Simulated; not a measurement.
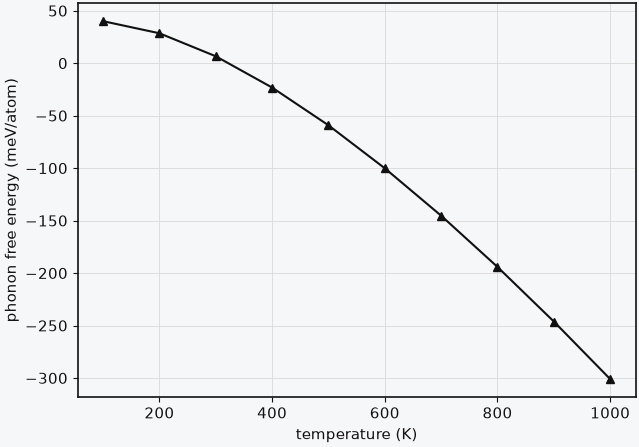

Phonon free energy against temperature for FeCo, space group Pm-3m (No. 221).

The phonon free energy falls from 40 meV/atom at temperature 100 K to −301 meV/atom at 1000 K. The zero point phonon energy is 41.5 meV/atom.

Method: plane-wave density functional theory, PAW datasets, Gaussian smearing 0.15 eV: harmonic lattice thermodynamics at fixed volume from displacements in the supercell given. Level: PBEsol, collinear spin. The state reached is ferromagnetic.

PAW set soft_2; wave cutoff 420 eV; symmetry use detected; k mesh of unit cell 12×12×12; supercell (2, 2, 2).

Starting cell:
```
Fe Co
1.0
     2.80257    0.00000    0.00000
     0.00000    2.80257    0.00000
     0.00000    0.00000    2.80257
Fe Co
1 1
Direct
  0.50000 0.50000 0.50000
  0.00000 0.00000 0.00000
```

Keep in mind: a metal or a gap under 0.1 eV, low and unstable modes depend on mesh and smearing.

Time and hardware: the PBEsol phonon run behind this needed 80 s (wall time) on 4 threads of Intel Xeon 6975P-C (Granite Rapids), with a peak memory of 2.3 GiB. The host was shared, so the time is rough. The program was a development build.
